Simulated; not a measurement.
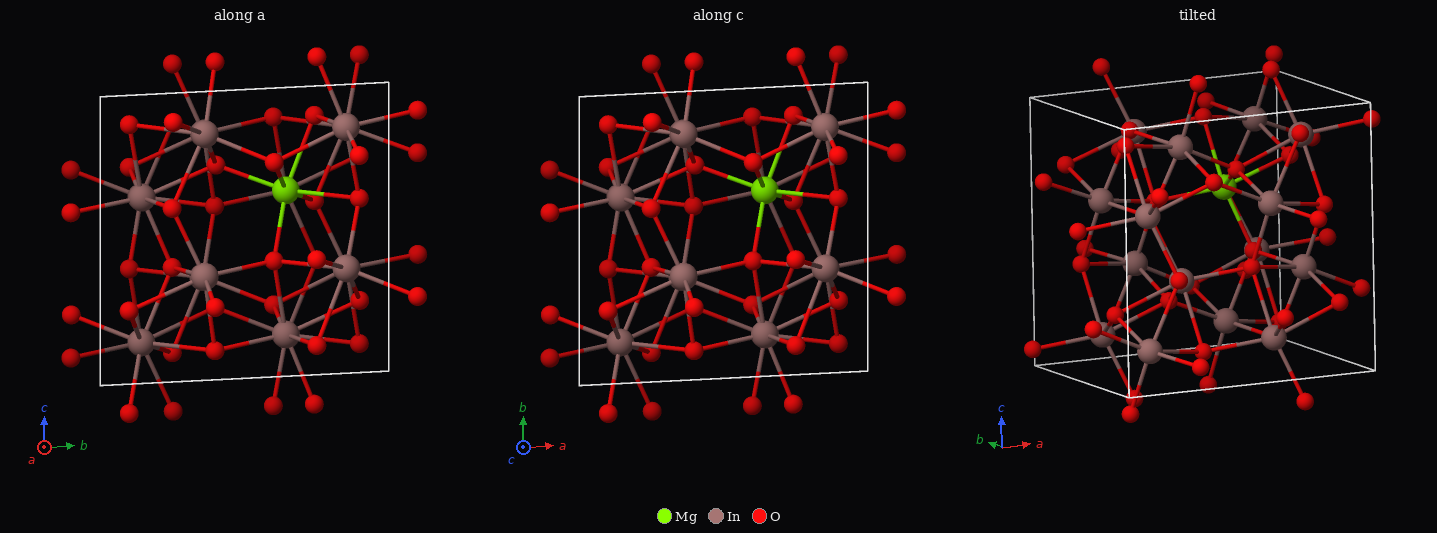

The crystal in a ball-and-stick representation, seen along the a axis, along the c axis and slightly off an axis. The edges of the simulation cell are marked. Some atoms of the next cells are drawn as well. Cell: a = 8.102 Å, b = 8.102 Å, c = 8.102 Å, α = 86.97°, β = 86.97°, γ = 86.97°.

Formula: MgIn$_{15}$O$_{24}$. The lattice is rhombohedral (trigonal R) and the space group R3 (No. 146). Content of the cell: 1 Mg, 15 In, 24 O (Z = 1). Each Mg has six O in a distorted octahedral arrangement at about 2.1 to 2.3 Å. Each In atom has six O at about 2.1 to 2.3 Å around it. Within bonding distance, the neighbour counts come to O 4. The bonds build a three-dimensional framework.

Starting structure: a structure listed in the Materials Project, repeated into a supercell with a point defect put in. The atoms were relaxed in a fixed cell with DFT PBE, scalar-relativistic, plane waves, PAW.

Timing: the PBE relaxation behind this (40 atoms in its input) took 17 s of wall time on 8 threads of Arm Neoverse V2, with a peak memory of 1.5 GiB. The host was shared with other jobs. The program was a development build.
